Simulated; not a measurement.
Consider TiAl2.

```
Ti Al
1.0
     3.82288    0.00000    0.00000
     0.00000   11.81461    0.00000
     0.00000    0.00000    3.88886
Ti Al
4 8
Direct
  0.00000 0.34335 0.00000
  0.50000 0.84335 0.00000
  0.00000 0.65665 0.00000
  0.50000 0.15665 0.00000
  0.00000 0.00000 0.00000
  0.50000 0.50000 0.00000
  0.00000 0.17224 0.50000
  0.50000 0.67224 0.50000
  0.00000 0.82776 0.50000
  0.50000 0.32776 0.50000
  0.00000 0.50000 0.50000
  0.50000 0.00000 0.50000
```

Space group Cmmm; computed pressure about 8 GPa in this cell; computed without spin polarisation.

Level of theory: DFT PBEsol, scalar-relativistic, plane waves, PAW.

**What will maps of the valence pseudo-density and electron localisation function show?**

Ti–Al (2.68 Å): ρ at the midpoint is about 0.24 e/Å³; the ELF is about 0.30 at the midpoint.
Al–Al (2.81 Å): ρ at the midpoint is about 0.23 e/Å³; the ELF peaks at about 0.65 between the atoms.

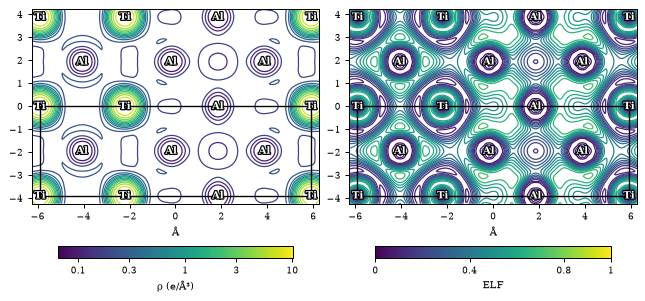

Computed valence pseudo-density and electron localisation function on the (100) plane of the conventional cell, in this order. 

Core electrons are frozen (PAW), and the valence fields are smoothed inside the atomic spheres.

Timing: the run behind this (6 atoms in its input) needed 81 s of wall time on one thread of Intel Xeon Platinum 8259CL (Skylake/Cascade Lake), with a peak memory of 0.69 GiB. The command was `dft run input.yaml --threads 1 --pin off --max-ram 2560MiB --backend cpu --events-out ev --progress --plain --runs-dir out`. The host was shared, so the time is rough. The program was a development build.
